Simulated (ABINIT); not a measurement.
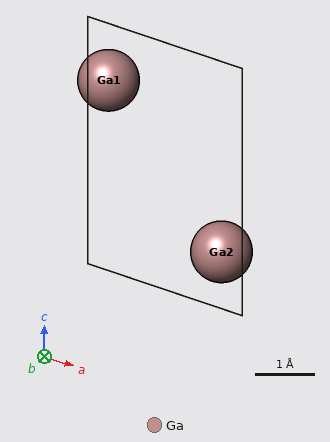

**Figure 1.** The input geometry (ball-and-stick view of the cell of the calculation, along the b axis; atoms are numbered from 1 in the order of the input). An atom can appear more than once, as a periodic image.

## Optical-spectrum calculation, with input and output: Ga (part 1 of 2)

The run: optical-spectrum calculation of Ga (P2₁/m, 2 atoms in the cell). Method and program: Kohn-Sham DFT of a periodic cell, PBEsol, PseudoDojo NC SR PBEsol v0.4.1 standard, no spin polarisation (ABINIT 10.8.3).

The structure derives from a Materials Project entry.

What the program printed
```
.Version 10.8.3 of ABINIT
 DATASET    1 : space group P2_1/m (# 11); Bravais mP (primitive monocl.)
================================================================================
 Values of the parameters that define the memory need for DATASET  1.
     intxc =       0    ionmov =       0      iscf =       7    lmnmax =       6
     lnmax =       6     mgfft =      45  mpssoang =       3    mqgrid =    3001
     natom =       2  nloc_mem =       1    nspden =       1   nspinor =       1
    nsppol =       1      nsym =       4    n1xccc =    2501    ntypat =       1
    occopt =       3   xclevel =       2
       mpw =        2560          nfft =       48600          nkpt =         504
================================================================================
================================================================================

 DATASET    2 : space group P2_1/m (# 11); Bravais mP (primitive monocl.)
================================================================================
 Values of the parameters that define the memory need for DATASET  2.
     intxc =       0    ionmov =       0      iscf =      -3    lmnmax =       6
     lnmax =       6     mgfft =      45  mpssoang =       3    mqgrid =    3001
     natom =       2  nloc_mem =       1    nspden =       1   nspinor =       1
    nsppol =       1      nsym =       4    n1xccc =    2501    ntypat =       1
    occopt =       3   xclevel =       2
       mpw =        2560          nfft =       48600          nkpt =         504
================================================================================
================================================================================

 DATASET    3 : space group P2_1/m (# 11); Bravais mP (primitive monocl.)
================================================================================
 Values of the parameters that define the memory need for DATASET  3.
     intxc =       0    ionmov =       0      iscf =       7    lmnmax =       6
     lnmax =       6     mgfft =      45  mpssoang =       3    mqgrid =    3001
     natom =       2  nloc_mem =       1    nspden =       1   nspinor =       1
    nsppol =       1      nsym =       4    n1xccc =    2501    ntypat =       1
    occopt =       3   xclevel =       2
       mpw =        2560          nfft =       48600          nkpt =         504
================================================================================
================================================================================

--------------------------------------------------------------------------------
------------- Echo of variables that govern the present computation ------------
--------------------------------------------------------------------------------
 -outvars: echo values of preprocessed input variables --------
            acell      5.2504567991E+00  6.2013418613E+00  7.9564173689E+00 Bohr
              amu      6.97230000E+01
          chkprim           0
      chksymtnons           0
             ecut      3.60000000E+01 Hartree
           getden1          0
           getden2          1
           getden3          0
           getwfk1          0
           getwfk2          0
           getwfk3          2
             iscf1          7
             iscf2         -3
             iscf3          7
                       outvar_i_n : Printing only first  50 k-points.
              ixc     -116133
           jdtset        1    2    3
                       outvar_i_n : Printing only first  50 k-points.
         kptrlatt       14    0    0      0   12    0      0    0   10
          kptrlen      7.35063952E+01
            natom           2
            nband1         17
            nband2         29
            nband3         25
           nbdbuf1          0
           nbdbuf2          4
           nbdbuf3          0
           ndtset           3
            ngfft          30      36      45
             nkpt         504
            nstep1         80
            nstep2        120
            nstep3         80
             nsym           4
           ntypat           1
                       prtocc : prtvol=0, do not print more k-points.
                       prtocc : prtvol=0, do not print more k-points.
                       prtocc : prtvol=0, do not print more k-points.
           occopt           3
        optdriver1          0
        optdriver2          0
        optdriver3          8
           prtden1          1
           prtden2          0
           prtden3          1
        prtebands           0
           prteig           0
           prtevk1          0
           prtevk2          0
           prtevk3          1
            prtwf1          0
            prtwf2          1
            prtwf3          1
            rprim      1.0000000000E+00  0.0000000000E+00  0.0000000000E+00
                       0.0000000000E+00  1.0000000000E+00  0.0000000000E+00
                      -3.1907788720E-01  0.0000000000E+00  9.4772849590E-01
          spgroup          11
           tolsym      1.00000000E-06
           tolvrs1     1.00000000E-12
           tolvrs2     0.00000000E+00
           tolvrs3     0.00000000E+00
           tolwfr1     0.00000000E+00
           tolwfr2     1.00000000E-12
           tolwfr3     0.00000000E+00
           tsmear      7.34986444E-03 Hartree
            typat      1  1
         wfk_task1          0
         wfk_task2          0
         wfk_task3          7
                       outvars : Printing only first  50 k-points.
           xangst     -6.6070082101E-01  2.4612065908E+00  3.0731760410E+00
                       2.0956918063E+00  8.2040219695E-01  9.1709713267E-01
            xcart     -1.2485436029E+00  4.6510063960E+00  5.8074610542E+00
                       3.9602835582E+00  1.5503354653E+00  1.7330624116E+00
             xred      1.3459627000E-01  7.5000000000E-01  7.7016683000E-01
                       8.6540373000E-01  2.5000000000E-01  2.2983317000E-01
            znucl       31.00000

================================================================================

 chkinp: Checking input parameters for consistency, jdtset=   1.

 chkinp: Checking input parameters for consistency, jdtset=   2.

 chkinp: Checking input parameters for consistency, jdtset=   3.

================================================================================
== DATASET  1 ==================================================================

--- !DatasetInfo
iteration_state: {dtset: 1, }
dimensions: {natom: 2, nkpt: 504, mband: 17, nsppol: 1, nspinor: 1, nspden: 1, mpw: 2560, }
cutoff_energies: {ecut:  36.0, pawecutdg:  -1.0, }
electrons: {nelect:   2.60000000E+01, charge:   0.00000000E+00, occopt:   3.00000000E+00, tsmear:   7.34986444E-03, }
meta: {optdriver: 0, ionmov: 0, optcell: 0, iscf: 7, paral_kgb: 0, }
...

 Real(R)+Recip(G) space primitive vectors, cartesian coordinates (Bohr,Bohr^-1):
 R(1)=  5.2504568  0.0000000  0.0000000  G(1)=  0.1904596  0.0000000  0.0641233
 R(2)=  0.0000000  6.2013419  0.0000000  G(2)=  0.0000000  0.1612554  0.0000000
 R(3)= -2.5387168  0.0000000  7.5405235  G(3)=  0.0000000  0.0000000  0.1326168
 Unit cell volume ucvol=  2.4551852E+02 bohr^3
 Angles (23,13,12)=  9.00000000E+01  1.08607169E+02  9.00000000E+01 degrees

 getcut: wavevector=  0.0000  0.0000  0.0000  ngfft=  30  36  45
         ecut(hartree)=     36.000   => boxcut(ratio)=   2.04821

--- Pseudopotential description ------------------------------------------------
- pspini: atom type   1  psp file is ./Ga.upf
  31.00000  13.00000  180301                  znucl, zion, pspdat
12 -116133 2 -1 1902                          pspcod,pspxc,lmax,lloc,mmax
     nproj     2     2     2

   1.27450386E+03                                ecore*ucvol(ha*bohr**3)
--------------------------------------------------------------------------------

================================================================================

--- !BeginCycle
iteration_state: {dtset: 1, }
solver: {iscf: 7, nstep: 80, nline: 4, wfoptalg: 0, }
tolerances: {tolvrs: 1.00E-12, }
...

     iter   Etot(hartree)      deltaE(h)  residm     vres2
 ETOT  1  -151.03709976843    -1.510E+02 8.372E-01 2.569E+02
 ETOT  2  -152.62147852637    -1.584E+00 2.286E-01 2.963E+02
 ETOT  3  -152.69228891648    -7.081E-02 7.526E-02 4.284E+01
 ETOT  4  -152.69930303512    -7.014E-03 6.885E-03 1.368E+01
 ETOT  5  -152.70221974563    -2.917E-03 3.867E-03 1.475E+00
 ETOT  6  -152.70256095650    -3.412E-04 5.094E-03 5.794E-02
 ETOT  7  -152.70257360622    -1.265E-05 1.555E-03 4.006E-03
 ETOT  8  -152.70257457518    -9.690E-07 3.920E-03 7.580E-06
 ETOT  9  -152.70257457746    -2.280E-09 5.207E-04 7.989E-08
 ETOT 10  -152.70257457749    -2.487E-11 8.740E-04 4.540E-10
 ETOT 11  -152.70257457748     1.080E-12 2.494E-04 4.476E-11
 ETOT 12  -152.70257457748     1.705E-13 4.576E-04 2.157E-13

 At SCF step   12       vres2   =  2.16E-13 < tolvrs=  1.00E-12 =>converged.

 Cartesian components of stress tensor (hartree/bohr^3)
  sigma(1 1)=  8.29082257E-05  sigma(3 2)=  0.00000000E+00
  sigma(2 2)=  8.47463250E-05  sigma(3 1)=  1.02535664E-05
  sigma(3 3)=  9.15217065E-05  sigma(2 1)=  0.00000000E+00

--- !ResultsGS
iteration_state: {dtset: 1, }
comment   : Summary of ground state results
lattice_vectors:
- [  5.2504568,   0.0000000,   0.0000000, ]
- [  0.0000000,   6.2013419,   0.0000000, ]
- [ -2.5387168,   0.0000000,   7.5405235, ]
lattice_lengths: [   5.25046,    6.20134,    7.95642, ]
lattice_angles: [ 90.000, 108.607,  90.000, ] # degrees, (23, 13, 12)
lattice_volume:   2.4551852E+02
convergence: {deltae:  1.705E-13, res2:  2.157E-13, residm:  4.576E-04, diffor: null, }
etotal    :  -1.52702575E+02
entropy   :   0.00000000E+00
fermie    :   2.12369573E-01
cartesian_stress_tensor: # hartree/bohr^3
- [  8.29082257E-05,   0.00000000E+00,   1.02535664E-05, ]
- [  0.00000000E+00,   8.47463250E-05,   0.00000000E+00, ]
- [  1.02535664E-05,   0.00000000E+00,   9.15217065E-05, ]
pressure_GPa:  -2.5417E+00
xred      :
- [  1.3460E-01,   7.5000E-01,   7.7017E-01, Ga]
- [  8.6540E-01,   2.5000E-01,   2.2983E-01, Ga]
cartesian_forces: # hartree/bohr
- [  1.46606041E-04,  -0.00000000E+00,  -1.16238822E-03, ]
- [ -1.46606041E-04,  -0.00000000E+00,   1.16238822E-03, ]
force_length_stats: {min:   1.17159707E-03, max:   1.17159707E-03, mean:   1.17159707E-03, }
...

 Integrated electronic density in atomic spheres:
 ------------------------------------------------
 Atom  Sphere_radius  Integrated_density
    1        2.00000         10.79136682
    2        2.00000         10.79136682
================================================================================

 ----iterations are completed or convergence reached----

 Mean square residual over all n,k,spin=   20.237E-08; max=  45.758E-05
 reduced coordinates (array xred) for    2 atoms
       0.134596270000      0.750000000000      0.770166830000
       0.865403730000      0.250000000000      0.229833170000
 rms dE/dt=  5.2941E-03; max dE/dt=  9.1372E-03; dE/dt below (all hartree)
    1      -0.000769748687      0.000000000000      0.009137206859
    2       0.000769748687      0.000000000000     -0.009137206859

 cartesian coordinates (angstrom) at end:
    1     -0.66070082100588     2.46120659084435     3.07317604099419
    2      2.09569180629871     0.82040219694812     0.91709713266896

 cartesian forces (hartree/bohr) at end:
    1      0.00014660604144    -0.00000000000000    -0.00116238821776
    2     -0.00014660604144    -0.00000000000000     0.00116238821776
 frms,max,avg= 6.7642189E-04 1.1623882E-03   0.000E+00  0.000E+00  0.000E+00 h/b
```

Run time: the ABINIT run behind this (2 atoms in its input) took 3.4 min of wall time on 4 MPI ranks of AMD EPYC 9R45 (Zen 5). The host was shared with other jobs.
